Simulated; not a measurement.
Geometry relaxation of TaN (part 2 of 2)

The same run, continued: TaN (slab, 8 atoms in the cell); DFT r2SCAN, scalar-relativistic, plane waves, PAW, no spin polarisation; cutoff 500 eV, 9×9×1 k-mesh, Gaussian smearing of 0.1 eV. The structure derives from an entry of the Crystallography Open Database. The input holds or restrains some coordinates. It belongs to a series of runs on one base structure; here: clean slab, lower half held.

Geometry of the input (Å; fractional positions):
```
3.1088  0.0000  0.0000
0.0000  3.1088  0.0000
0.0000  0.0000  23.5948
Ta 0.0000  0.0000  0.3602
N  0.5000  0.5000  0.3602
Ta 0.5000  0.5000  0.4534
N  0.0000  0.0000  0.4534
Ta 0.0000  0.0000  0.5466
N  0.5000  0.5000  0.5466
Ta 0.5000  0.5000  0.6398
N  0.0000  0.0000  0.6398
```

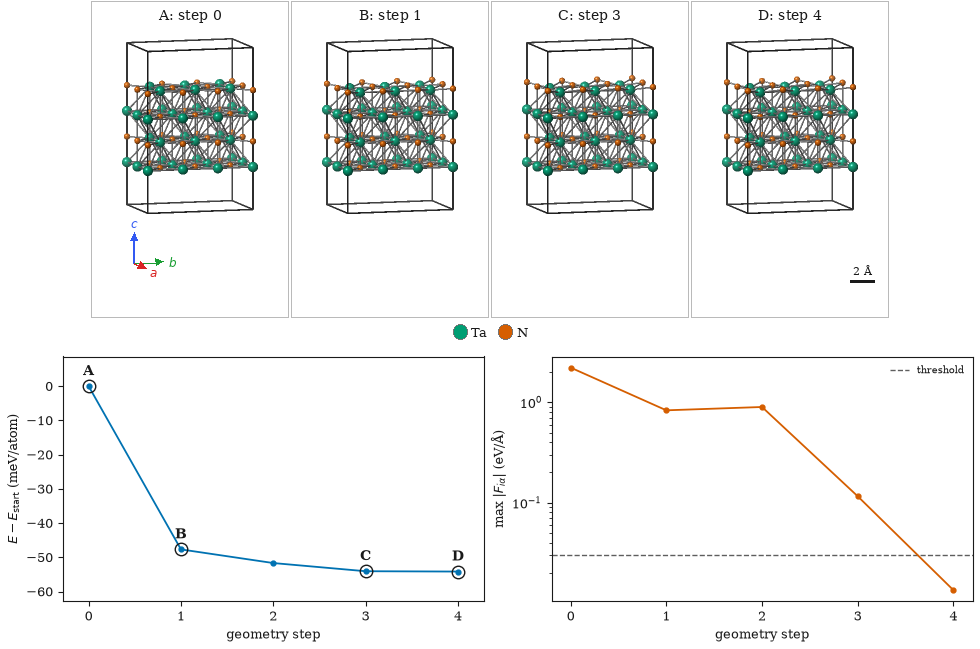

Figure 1. Frames of the restrained relaxation (ball-and-stick view of the 2 × 3 repeat of the cell, with the vacuum cut short, seen slightly off an axis) above the curves, on which the letters mark them (the first geometry is step 0 here and step 1 in the log).

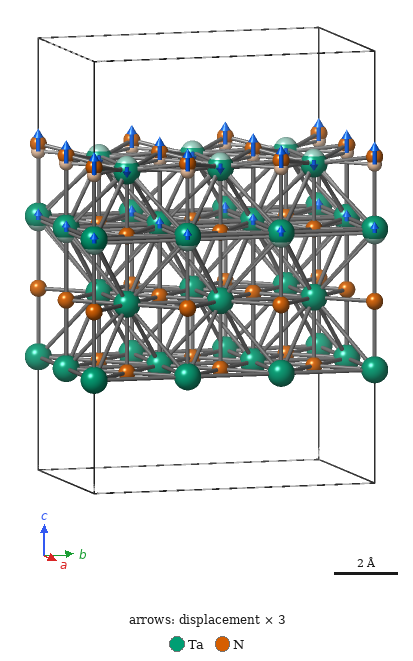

Figure 2. Start (faint) and end (solid) with the displacements as blue arrows, magnified 3 times (ball-and-stick view of the 2 × 3 repeat of the cell, with the vacuum cut short, seen slightly off an axis). The largest move is that of N8, 0.25 Å. Largest moves by element: N 0.25 Å, Ta 0.12 Å. The lattice vectors keep their values. Among the contacts that change: Ta5–Ta7 3.109 → 2.946 Å, N4–Ta5 2.198 → 2.319 Å, N6–Ta7 2.198 → 2.085 Å, Ta3–Ta5 3.109 → 3.195 Å. Among the angles that change: Ta7–N8–Ta7 180.0° → 161.3°, Ta5–N8–Ta7 90.0° → 80.6°, Ta5–N6–Ta5 180.0° → 173.5°. Over 4 geometry steps the energy falls by 54.2 meV per atom. The largest force component left free by the constraints goes from 2.2 to 0.013 eV/Å. (Atoms are counted from 1 in the order of the input.)

```
WARN: The output density's exchange-correlation potential varies sharply where the density is thin. Do not read a vacuum level from v_tot or v_xc, or from such a field of the output density. On a cell that repeats whose density bears no net charge and no dipole along the vacuum's axis use v_es (v_loc + v_h of the components); under efield.dipole_correction with no amplitude use v_es + v_field, which holds any external_charges[].barrier, or the levels of the report's work_function block, which leave it out; under a non-zero efield.amplitude the vacuum is tilted and has no level; on a cell that repeats and bears such a dipole with no correction it is tilted too, and efield.dipole_correction with no amplitude gives each side of its ramp a level where efield: is served; in a cell that repeats whose density bears a net charge (total_charge, or a fill off its count) it is curved and has none; of a slab under crystal.periodic whose density bears no net charge use v_es, which has a level on each side, short of where the two are joined; of another it falls or rises all the way out and has none; of a slab beside external_charges read slab_vacuum_level instead, which it has where they leave it neutral. The grid or the basis barely resolves most such structure, and the values can differ between equally converged runs; as a rule a tighter scf.convergence.dr2_threshold does not remove it. Where the density itself ripples (under the LDA too) a higher basis.ecutwfc lessens it. The files hold the spikes' plane waves up to the density's cutoff. Files: v_tot_of_output_density and the like, and their columns of v_z.tsv (output.write_potential); v_xc_of_output_density and the like, and their columns of v_comp_z.tsv (output.write_potential_components). Measured: with its Gaussian average of σ = 0.25 Å subtracted twice, the exchange-correlation potential is over 0.1 eV at 4156 of the grid points where the equally averaged density (valence and model cores) is under 1e-3 e/Å³, and 2.22 eV at the most among them, at an averaged density of 5.1e-8 e/Å³. The input density's (outcome.potential() and, of a run that writes arrays, v_tot and v_xc) is over 0.1 eV, so measured, at 1594 points of its own thin density, 0.649 eV at the most. See output.write_potential in the manual, Limitations
SCF converged after 2 iterations
Free energy (F): -41322.555190 eV
Harris-Foulkes:  -41322.555190 eV  (|F-HF|=9.82e-10)
Internal energy: -41322.535299 eV  (E = F + TS)
E sigma→0 (E₀):  -41322.545244 eV
Entropy (-TS):   -0.019891 eV (-2.486 meV/atom)
Fermi energy:    5.912342 eV
Dipole field:    D = 0.029070 V/Å  (p = 0.036635 e·Å, saw-weighted, corrected)
Work function:   Φ+ = 3.1027 eV   Φ− = 3.7886 eV
Levels:          The Fermi level and band energies are counted from a zero that moves with the ramp; work functions are not
--- Per-component energies (eV) ---
  E_band       = -1350.744266
  E_kinetic    = 1995.645256
  E_local      = -78898.791158  (includes V_loc(G=0)·N_el)
  E_nonlocal   = 237.408751
  E_hartree    = 38519.143560
  E_xc         = -1057.133881
  E_vxc        = -1227.101612  (∫ρ·V_xc dr)
  E_paw        = -34207.199888  (= ΣΔE_a)
  E_vpaw       = -560.256004  (= ΣTr[D̂ρ^β])
  E_aug_tail   = 0.000351  (compensation charges beyond the density's cutoff)
  E_vtau       = 64.103746  (kinetic-family band-sum trace: ∫τ·v_τ [+ j·A + Jᵃ·Aᵃ] dr)
  E_efield     = 0.000532  (sawtooth field / dipole correction)
  E_vefield    = -0.035868  (∫n·V_field dr)
  E_ewald      = 32091.534557
  E_core_change = -3.143379  (= ΣΔE_core)
  E_smearing   = -0.019891  (= −TS)
  E_closure    = 0.000000  (closes the sum)
  Σ components = -41322.555190   (vs F -41322.555190, Δ=0.00e0)
--- Forces (eV/Å), atoms counted from 1 ---
  atom   1  Ta     0.00000000     0.00000000     2.24014633
  atom   2  N      0.00000000     0.00000000    -1.40164590
  atom   3  Ta     0.00000000     0.00000000    -0.90300897
  atom   4  N      0.00000000     0.00000000     0.04876892
  atom   5  Ta     0.00000000     0.00000000     0.01345071
  atom   6  N      0.00000000     0.00000000    -0.00979224
  atom   7  Ta     0.00000000     0.00000000     0.01126504
  atom   8  N     -0.00000000     0.00000000     0.00084620
  max |Σ_I F_I| component: 3.01e-5 eV/Å
--- Band table (eV; the first three rows and the last of 15) ---
  k-point 0: bands = ["-65.4830", "-65.4163", "-65.3160", "-65.1622", "-31.6538", "-31.5071", "-31.2743", "-31.2496", "-31.2496", "-31.1307", "-31.1307", "-31.0795", "-31.0795", "-30.9134", "-30.8541", "-30.8541", "-13.5123", "-12.7917", "-12.0337", "-11.6495", "-2.0819", "-1.2233", "0.2617", "0.7505", "0.7546", "0.7546", "0.8216", "1.1794", "1.1794", "1.5032", "2.1047", "2.1047", "2.3715", "2.3715", "2.9794", "3.8748", "4.6539", "4.6539", "5.3910", "6.4159", "6.4159", "6.4618", "6.9526", "7.0123"]
  k-point 1: bands = ["-65.4800", "-65.4145", "-65.3125", "-65.1611", "-31.6424", "-31.5200", "-31.3540", "-31.2602", "-31.2373", "-31.1579", "-31.1435", "-31.1180", "-31.0749", "-30.9174", "-30.8711", "-30.8556", "-13.3263", "-12.6283", "-11.8694", "-11.4923", "-2.1531", "-1.4360", "-0.3262", "-0.0619", "0.2874", "0.3023", "0.6743", "0.6860", "0.9882", "1.1833", "1.4962", "1.8594", "2.2680", "2.7031", "3.7877", "4.4457", "4.7033", "4.7242", "5.5000", "6.3112", "6.3624", "7.1624", "7.4411", "7.7598"]
  k-point 2: bands = ["-65.4724", "-65.4102", "-65.3036", "-65.1584", "-31.6385", "-31.5617", "-31.5029", "-31.3569", "-31.2624", "-31.2049", "-31.1972", "-31.0898", "-31.0579", "-30.9913", "-30.8628", "-30.8623", "-12.8252", "-12.1985", "-11.4295", "-11.0717", "-2.4813", "-2.3226", "-1.2617", "-1.1430", "-0.5981", "-0.4823", "-0.3944", "-0.3122", "0.4218", "0.4677", "0.5620", "0.8869", "3.5036", "4.0027", "4.7528", "5.0700", "5.1320", "5.7675", "5.8002", "6.5108", "6.5365", "7.4978", "8.2804", "8.5016"]
  k-point 14: bands = ["-65.4388", "-65.3832", "-65.2673", "-65.1346", "-31.6619", "-31.6578", "-31.5589", "-31.5401", "-31.4314", "-31.3979", "-31.3691", "-31.3189", "-31.2794", "-31.1377", "-31.1355", "-31.0079", "-12.5301", "-12.3181", "-11.4195", "-10.9847", "-1.5867", "-1.2706", "-1.1844", "-0.9503", "-0.7618", "-0.4383", "0.1733", "0.3025", "0.3282", "0.6456", "1.1549", "1.5781", "1.7972", "2.3043", "4.0099", "4.1296", "7.2296", "7.2399", "7.9222", "8.2862", "9.3614", "9.4460", "9.4951", "9.5986"]
--- Relaxed structure (5 steps of the walk, 5 accepted, 0 SCFs on fresh bases) ---
  F+E_penalty+E_count = -41322.55518996 eV   max|allowed force component| = 1.348e-2 eV/Å
  atoms:
    - { symbol: Ta, position: [0.0, 0.0, 0.3602488845] }
    - { symbol: N, position: [0.5, 0.5, 0.3602488845] }
    - { symbol: Ta, position: [0.5, 0.5, 0.4534162948] }
    - { symbol: N, position: [0.0, 0.0, 0.4534162948] }
    - { symbol: Ta, position: [-6.255553818541534e-35, 0.0, 0.5517084251034675] }
    - { symbol: N, position: [0.5, 0.5, 0.5464443081043452] }
    - { symbol: Ta, position: [0.5, 0.5, 0.6348086045718336] }
    - { symbol: N, position: [-5.420673328252626e-35, 0.0, 0.6501858704862363] }
```

## Trajectory as extended XYZ (Å, eV, eV/Å), 5 frames, from step=1 to step=5
```
8
Lattice="3.1088 0.0000 0.0000 0.0000 3.1088 0.0000 0.0000 0.0000 23.5948" Properties=species:S:1:pos:R:3:forces:R:3 step=1 energy=-41322.12188
Ta    0.0000    0.0000    8.5000    0.0000   0.0000   2.2147
N     1.5544    1.5544    8.5000    0.0000   0.0000  -1.2531
Ta    1.5544    1.5544   10.6983    0.0000   0.0000  -0.8908
N     0.0000    0.0000   10.6983    0.0000   0.0000  -0.9861
Ta    0.0000    0.0000   12.8965    0.0000   0.0000   0.8908
N     1.5544    1.5544   12.8965    0.0000   0.0000   0.9861
Ta    1.5544    1.5544   15.0948    0.0000   0.0000  -2.2147
N     0.0000    0.0000   15.0948    0.0000   0.0000   1.2531
8
Lattice="3.1088 0.0000 0.0000 0.0000 3.1088 0.0000 0.0000 0.0000 23.5948" Properties=species:S:1:pos:R:3:forces:R:3 step=2 energy=-41322.50342
Ta    0.0000    0.0000    8.5000    0.0000   0.0000   2.2513
N     1.5544    1.5544    8.5000    0.0000   0.0000  -1.3408
Ta    1.5544    1.5544   10.6983    0.0000   0.0000  -0.8514
N     0.0000    0.0000   10.6983    0.0000   0.0000  -0.2519
Ta    0.0000    0.0000   12.9843    0.0000   0.0000  -0.0506
N     1.5544    1.5544   12.9069    0.0000   0.0000  -0.3000
Ta    1.5544    1.5544   14.9695    0.0000   0.0000  -0.2882
N     0.0000    0.0000   15.2190    0.0000   0.0000   0.8320
8
Lattice="3.1088 0.0000 0.0000 0.0000 3.1088 0.0000 0.0000 0.0000 23.5948" Properties=species:S:1:pos:R:3:forces:R:3 step=3 energy=-41322.53530
Ta    0.0000    0.0000    8.5000    0.0000   0.0000   2.2347
N     1.5544    1.5544    8.5000    0.0000   0.0000  -1.4130
Ta    1.5544    1.5544   10.6983    0.0000   0.0000  -0.8923
N     0.0000    0.0000   10.6983    0.0000   0.0000   0.1621
Ta    0.0000    0.0000   13.0391    0.0000   0.0000  -0.3537
N     1.5544    1.5544   12.8932    0.0000   0.0000  -0.3095
Ta    1.5544    1.5544   14.9541    0.0000   0.0000   0.8979
N     0.0000    0.0000   15.3745    0.0000   0.0000  -0.3260
8
Lattice="3.1088 0.0000 0.0000 0.0000 3.1088 0.0000 0.0000 0.0000 23.5948" Properties=species:S:1:pos:R:3:forces:R:3 step=4 energy=-41322.55440
Ta    0.0000    0.0000    8.5000    0.0000   0.0000   2.2397
N     1.5544    1.5544    8.5000    0.0000   0.0000  -1.4059
Ta    1.5544    1.5544   10.6983    0.0000   0.0000  -0.9110
N     0.0000    0.0000   10.6983    0.0000   0.0000   0.0536
Ta    0.0000    0.0000   13.0142    0.0000   0.0000   0.1160
N     1.5544    1.5544   12.8923    0.0000   0.0000   0.0716
Ta    1.5544    1.5544   14.9841    0.0000   0.0000  -0.1106
N     0.0000    0.0000   15.3504    0.0000   0.0000  -0.0527
8
Lattice="3.1088 0.0000 0.0000 0.0000 3.1088 0.0000 0.0000 0.0000 23.5948" Properties=species:S:1:pos:R:3:forces:R:3 step=5 energy=-41322.55519
Ta    0.0000    0.0000    8.5000    0.0000   0.0000   2.2401
N     1.5544    1.5544    8.5000    0.0000   0.0000  -1.4017
Ta    1.5544    1.5544   10.6983    0.0000   0.0000  -0.9030
N     0.0000    0.0000   10.6983    0.0000   0.0000   0.0488
Ta    0.0000    0.0000   13.0174    0.0000   0.0000   0.0135
N     1.5544    1.5544   12.8932    0.0000   0.0000  -0.0098
Ta    1.5544    1.5544   14.9782    0.0000   0.0000   0.0113
N     0.0000    0.0000   15.3410    0.0000   0.0000   0.0008
```

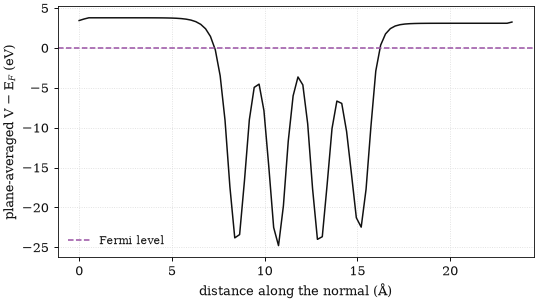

Figure 3. Plane average of the electrostatic potential energy of an electron across the cell, from the Fermi level. The vacuum level lies 3.10 eV above the Fermi level on the upper side and 3.79 eV on the lower.

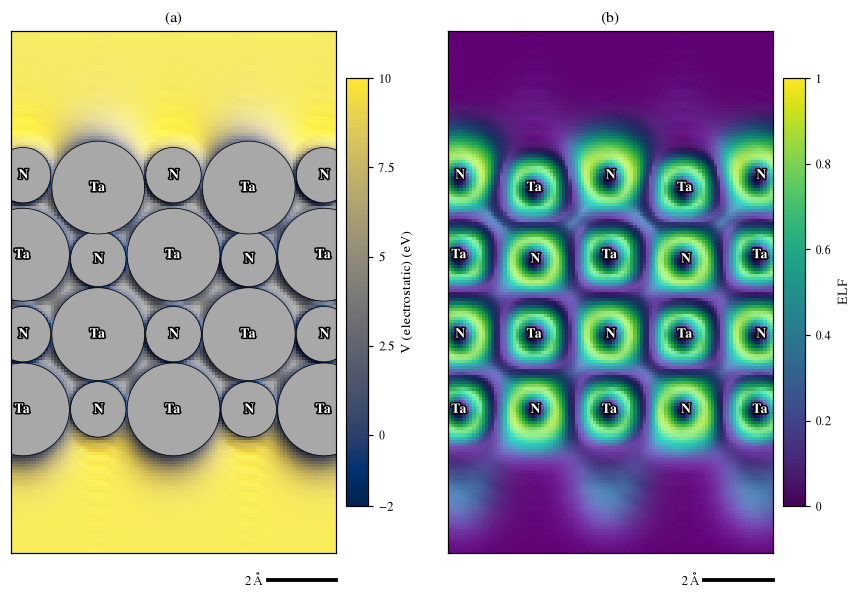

Figure 4. (a) electrostatic potential energy of an electron; (b) ELF on the (11̄0) plane of the calculation cell, a cut from vacuum to vacuum. Grey discs, where drawn, cover atomic cores. The section cuts through Ta and N sites. Ta–N (2.09 Å): the ELF is about 0.20 at the midpoint (no shared pair; the contact is polar). Ta–Ta (2.95 Å): the ELF is about 0.25 at the midpoint; no shared electron pair. Ta–N (2.19 Å): the ELF peaks at about 0.80 in the valence shell of N, 0.6 Å from its nucleus, and drops to about 0.10 between the two atoms; a polar contact without a shared pair, in a metal. Ta–N (2.32 Å): the ELF is about 0.10 at the midpoint (no shared pair; the contact is polar). Ta–Ta (3.11 Å): the ELF is about 0.20 at the midpoint (no shared electron pair). The strong features right at Ta lie inside the PAW spheres (semicore, d or f shells) and say nothing about bonding. The plotted fields are those of the smooth pseudo-waves, so they aren't physical inside the PAW spheres.

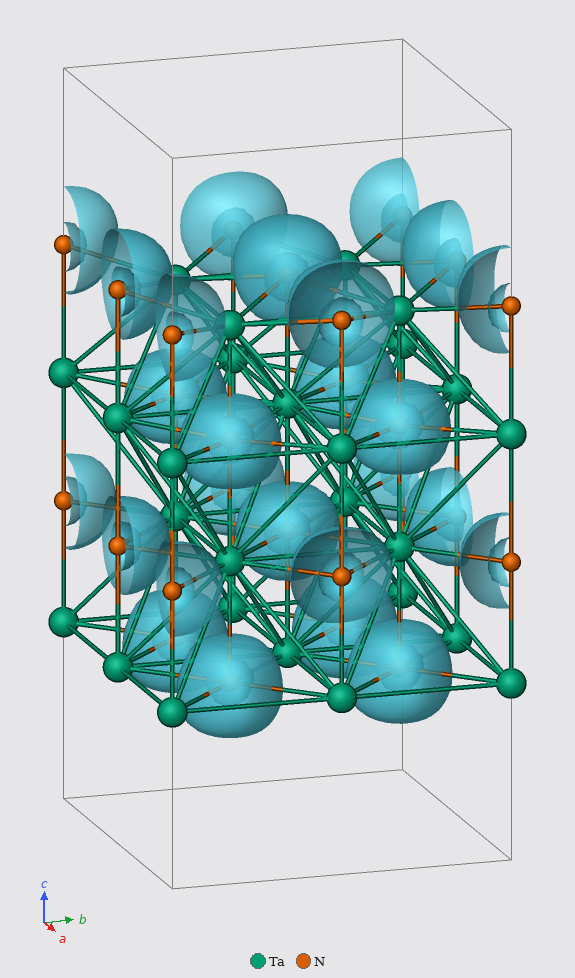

Figure 5. Isosurface of the electron localisation function at 0.65 (cyan), seen slightly off an axis. Core shells and regions of very low density are left out. Sticks mark near contacts. Profiles from the grid: Ta–N (2.09 Å): the ELF is about 0.20 at the midpoint; a polar contact without a shared pair, in a metal. Ta–Ta (2.95 Å): the ELF is about 0.25 at the midpoint (no localised pair between them).

## Summary

```tsv
quantity	value
outcome	converged under the restraints of the input
electrons treated	72
free energy	−41322.5552 eV
work function, top face	3.10 eV
work function, bottom face	3.79 eV
Fermi energy	5.912 eV
gap on the k-point mesh	none (metallic)
final volume	228.04 Å³
work function (upper face)	3.10 eV
largest force (length of the vector) at the end, held atoms and coordinates included	2.240 eV/Å
hardware	2 threads of AMD EPYC (Zen 5), 176 GiB of memory available, shared host
wall time	42 s (CPU time 84 s)
peak memory	0.94 GiB
```

The program warns: the exchange-correlation potential is rough where the density is thin. Spin–orbit coupling is left out, which matters for Ta.
